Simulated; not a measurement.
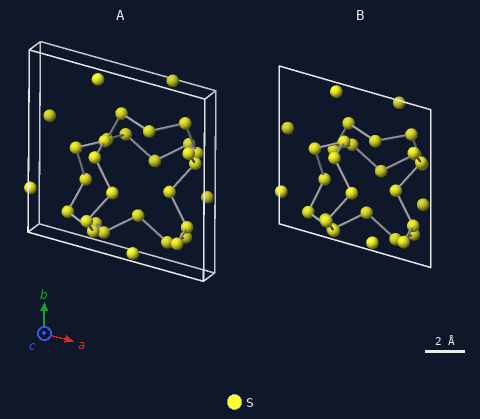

Two geometries of crystalline S (set up in Fddd), drawn at one scale. One is the start of a relaxation, the other its converged end. A ball-and-stick model of the reduced cell, seen along the c axis. Lengths and directions refer to the drawn axes.

Level of theory: DFT PBE, scalar-relativistic, plane waves, PAW. Settings: plane-wave cutoff 420 eV; k-point mesh 4 × 4 × 4; occupations gaussian; smearing width 0.02 eV; no spin polarisation; cell and atoms relaxed; force threshold 0.005 eV/Å; at most 80 steps.

### Which one is relaxed?

Structure A is the relaxed one. The largest moves relative to the cell, 0.35 Å, are those of S atoms. Cell: a = b 8.492 → 9.814 Å (+15.6 %), c 13.563 → 14.162 Å (+4.4 %), α 104.6° → 106.5°, β 104.6° → 106.5°, γ 101.3° → 100.5°. Volume +36.6 %. Some distances before and after: S–S 2.047 → 2.068 Å. The space group stays Fddd (No. 70). Over 16 accepted moves (21 points after the start) the energy falls by 19.2 meV per atom. Largest force component: 0.31 eV/Å at the start, 0.0021 eV/Å at the end. Pressure: 2.02 GPa at the start and 0.00 GPa at the end. The line search rejected the trial steps at points 5, 14, 19 of the run, counted from 0. At 2 points the geometry stayed and the basis and grid were re-selected for the new cell (energy shift of 1.4 meV per atom at most each time).

Timing: the PBE cell relaxation behind this (32 atoms in its input) took 16 min of wall time on 2 threads (processor not recorded). The program was a development build.
